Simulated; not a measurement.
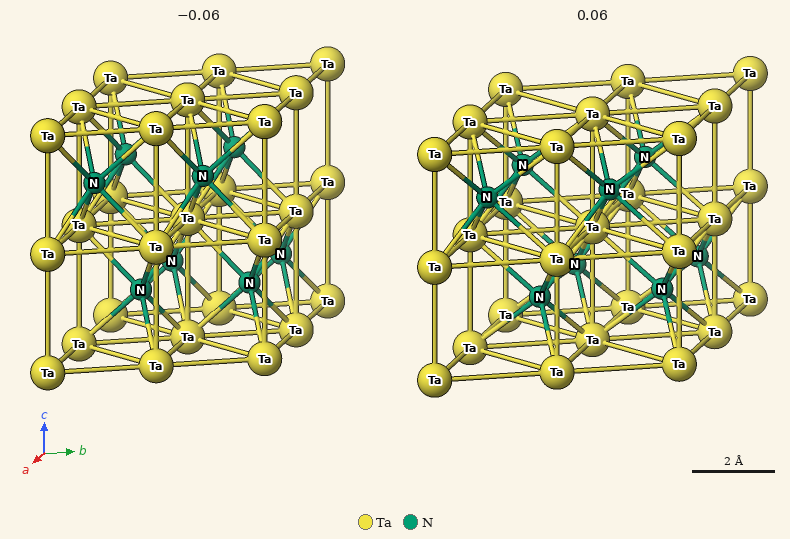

Crystalline TaN (set up in P6_3/mmc), under biaxial strain in the a–b plane (c relaxed, atoms fixed by symmetry), with energies (extrapolated to zero smearing) counted from the relaxed crystal, which is the row at zero. The picture shows the first and the last member. A ball-and-stick model of the cell of the calculation, repeated 2 × 2 × 1 with one cell outlined, seen slightly off an axis.

Computed with an electronic-structure code: DFT PBE, scalar-relativistic, plane waves, PAW. Settings: plane-wave cutoff 420 eV; k-point mesh 18 × 18 × 8; occupations gaussian; smearing width 0.1 eV; no spin polarisation; force threshold 0.008 eV/Å.

```csv
strain,energy (meV/atom),a (Å),c (Å)
−0.06,215.10,2.742,6.046
−0.04,91.03,2.800,6.000
−0.02,?,?,?
0.0,0.00,2.917,5.915
0.02,19.41,2.975,5.873
0.04,72.81,3.034,5.824
0.06,151.40,3.092,5.756
```

> Estimate the missing row from the others, and compare with the calculation.

A parabola through three neighbouring rows (−0.06, −0.04, 0.0) gives, with Lagrange weights, (−0.3333)(215.10) + (1.0000)(91.03) + (0.3333)(0.00) = 19.34 meV/atom. The calculation gives 21.56 meV/atom (a = 2.859 Å, c = 5.956 Å). The estimate is 2.22 meV/atom too low. From the first member to the last: Ta–Ta 2.742 → 3.092 Å, Ta–Ta 3.023 → 2.878 Å, N–Ta 2.189 → 2.293 Å.

The whole series:

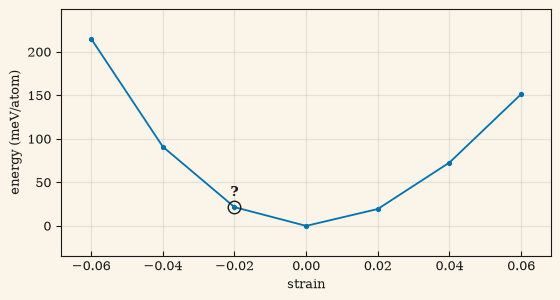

Wall times with 4 atoms in the input, where recorded: PBE single point, 7.3 s; PBE cell relaxation (6 runs), 55 to 71 s each. They ran on one thread (processor not recorded). The times give a sense of scale, and aren't a controlled comparison. The program was a development build.
